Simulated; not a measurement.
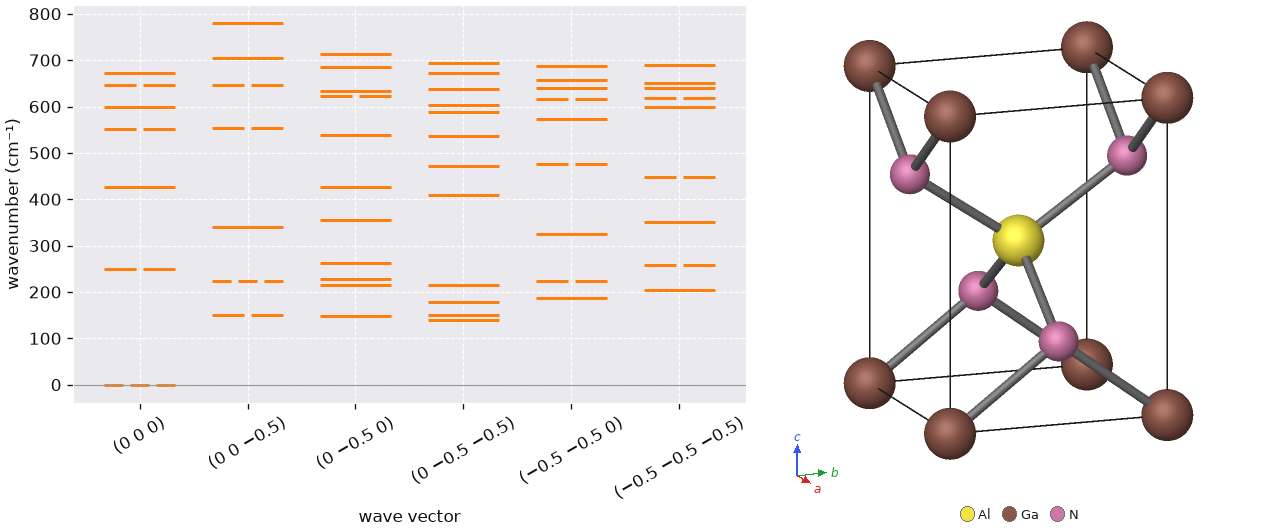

The figure shows the phonon frequencies at several wave vectors (in fractions of the reciprocal vectors of the given cell) for AlGaN₂, space group P-4m2 (No. 115). Imaginary frequencies are drawn as negative. The cell is drawn beside the plot.

Structure:
```
CELL_PARAMETERS angstrom
3.16830 0.00000 0.00000
0.00000 3.16830 0.00000
0.00000 0.00000 4.46303
ATOMIC_POSITIONS crystal
Al 0.50000 0.50000 0.50000
Ga 0.00000 0.00000 0.00000
N 0.50000 0.00000 0.73827
N 0.00000 0.50000 0.26173
```

Calculation: harmonic phonon frequencies at the irreducible points of a q mesh with atoms at rest in the given cell, q in fractions of the reciprocal cell vectors, no long-range term at q = 0, imaginary frequencies are negative, the first points where there are many; plane waves with PAW datasets. Level: PBE, no spin polarisation.

wave cutoff 420 eV; k mesh 8×8×6; occupations fixed; pressure 0 GPa; phonon method linear response; q mesh 2×2×2.

Is the structure dynamically stable by these modes?

No frequency is imaginary, so the structure is stable to these displacements at the wave vectors computed.

Where does the highest mode lie?

The highest mode among the wave vectors computed lies at 780.2 cm⁻¹, at (0 0 −0.5) (at the zone centre itself the field of polar modes is left out).

Limits of the calculation: response not fully shown to be converged on the k mesh.

Run time: the PBE phonon run behind this took 3.8 min of wall time on one thread of Intel Xeon 6975P-C (Granite Rapids), with a peak memory of 0.95 GiB. Launch command: `dft run input.yaml --threads 1 --pin off --max-ram 2560MiB --backend cpu --events-out ev --progress --plain --runs-dir out`. The host was shared with other jobs. The program was a development build.
